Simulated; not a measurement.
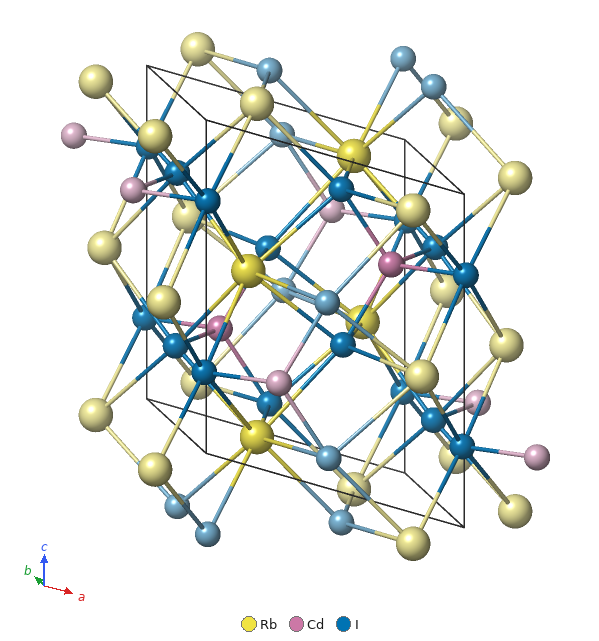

View slightly off an axis, drawn as a ball-and-stick model. The wireframe shows the conventional unit cell. The first bonded neighbours in the surrounding cells are also shown, in fainter colours.

Rb₂CdI₄, space group P2_1/m (No. 11), a = 8.264 Å, b = 8.365 Å, c = 10.109 Å, α = 90.00°, β = 108.23°, γ = 90.00°. The structure was taken from a structure listed in the Materials Project. Earlier steps of the study may have refined or changed the cell and positions. It was run through an electronic-structure code as a DFT input.

This one geometry was computed with an electronic-structure code (DFT, plane waves, PAW) at five levels of theory: r2SCAN, PBE0, HSE06, PBE with spin-orbit coupling and PBE. It was relaxed beforehand with r2SCAN.

Question: How does the band gap change with the level of theory?

Answer: PBE with spin-orbit coupling: a gap of 2.62 eV, direct; PBE: a gap of 2.85 eV, direct; r2SCAN: a gap of 3.38 eV, direct; HSE06: a gap of 3.86 eV, direct; PBE0: a gap of 4.55 eV, direct.

Question: Collect the results in a table.

Answer:
| level | cutoff (eV) | k-mesh of the run's cell | gap (eV) | pressure (GPa) |
| --- | --- | --- | --- | --- |
| r2SCAN | 500 | 4×4×4 | 3.38 | 0.0 |
| PBE0 | 420 | 2×2×2 | 4.55 | 0.2 |
| HSE06 | 420 | 2×2×2 | 3.86 | 0.2 |
| PBE with spin-orbit coupling | 420 | 4×4×4 | 2.62 | 0.6 |
| PBE | 420 | 4×4×4 | 2.85 | 0.5 |

Gaps are taken on the k-mesh, the band path or extra points of each run.

Time and hardware: 5 timed runs behind this (inputs of 14 atoms) took 9.7 s to 2.3 min of wall time each (median 31 s), on one NVIDIA H100 GPU, with 2 threads of AMD EPYC 7R13 (Zen 3). For example: PBE band structure, 9.7 s; r2SCAN single point, 18 s; PBE0 single point, 2.3 min; HSE06 single point, 2.3 min. This isn't a like-for-like benchmark. The hosts were shared, so the times are rough. The program was a development build.
